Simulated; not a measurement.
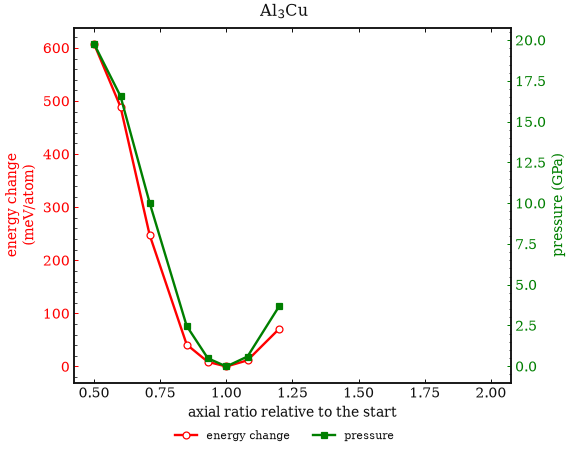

The figure shows the energy change and pressure against relative axial ratio for Al₃Cu, space group Pm-3m (No. 221).

Starting cell:
```
CELL_PARAMETERS angstrom
3.89235 0.00000 0.00000
0.00000 3.89235 0.00000
0.00000 0.00000 3.89235
ATOMIC_POSITIONS crystal
Al 0.00000 0.50000 0.50000
Al 0.50000 0.00000 0.50000
Al 0.50000 0.50000 0.00000
Cu 0.00000 0.00000 0.00000
```

Calculation: deformation of a crystal at fixed volume, lengths along the axis scaled against those across it, fractional coordinates fixed, by plane-wave density functional theory with PAW datasets, free energies less that of the undisturbed cell, pressure positive in compression; scalar-relativistic. Level: PBEsol, no spin polarisation.

```tsv
setting	value
wave cutoff	420 eV
k mesh	14×14×14
occupations	Gaussian
smearing width	0.15 eV
k shift	(0, 0, 0) (mesh steps)
start	relaxed
path	trigonal
axis direction	(0.5774, 0.5774, 0.5774) (Cartesian unit vector)
```

The points at relative axial ratio 1.41, 1.70 and 2.00 are left out of the plot. What values does the calculation give there?

```json
{"axial ratio relative to the start": "1.41", "energy change (meV/atom)": "288", "pressure (GPa)": "13.6"}
{"axial ratio relative to the start": "1.70", "energy change (meV/atom)": "806", "pressure (GPa)": "34.7"}
{"axial ratio relative to the start": "2.00", "energy change (meV/atom)": "1632", "pressure (GPa)": "63.4"}
```

Time and hardware: 11 of the runs behind this (PBEsol single point; inputs of 4 atoms) needed 2.3 to 7.8 s of wall time each (median 5.4 s), on one thread of AMD EPYC 9R45 (Zen 5). Launch command: `dft run input.yaml --threads 1 --pin off --max-ram 2560MiB --backend cpu --events-out ev --progress --plain --runs-dir out`. The hosts were shared, and the program was a development build.
